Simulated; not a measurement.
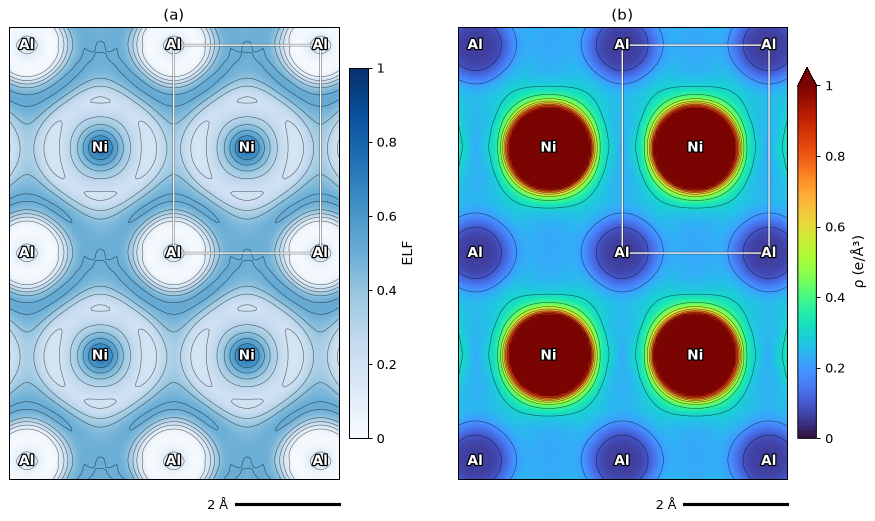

AlNi. (a) ELF; (b) valence electron density on the (101) plane of the conventional cell.

Space group P4mm (the run itself found Cmm2); a structure from a database of computed crystals, not necessarily the ambient phase; changed on purpose from its base cell (all Al atoms moved +0.037 Å, as atom 1 along Cartesian [0 0 1]); computed without spin polarisation.

Level of theory: DFT PBEsol, scalar-relativistic, plane waves, PAW.

The density is the valence pseudo-density of a PAW calculation; it isn't the true density close to the nuclei.

Describe what can be read from this map.

The section cuts through Al and Ni sites. Al–Ni (2.46 Å): the density is about 0.32 e/Å³ at the midpoint; the ELF is about 0.40 at the midpoint. Al–Ni (2.50 Å): the density is about 0.3 e/Å³ at the midpoint; the ELF is about 0.40 at the midpoint. Between the atoms the lowest density in this plane is 0.22 e/Å³. The features right at Ni lie inside the PAW spheres, where the map follows smoothed inner orbitals and isn't to be read closely.

Does the calculation give a band gap?

It is gapless in this calculation (a metal or semimetal).

The PBEsol single point behind this (2 atoms in its input) took 21 s of wall time on one thread of Intel Xeon 6975P-C (Granite Rapids), with a peak memory of 0.79 GiB. Launch command: `dft run input.yaml --threads 1 --pin off --max-ram 2560MiB --backend cpu --events-out ev --progress --plain --runs-dir out`. The host was shared with other jobs. The program was a development build.
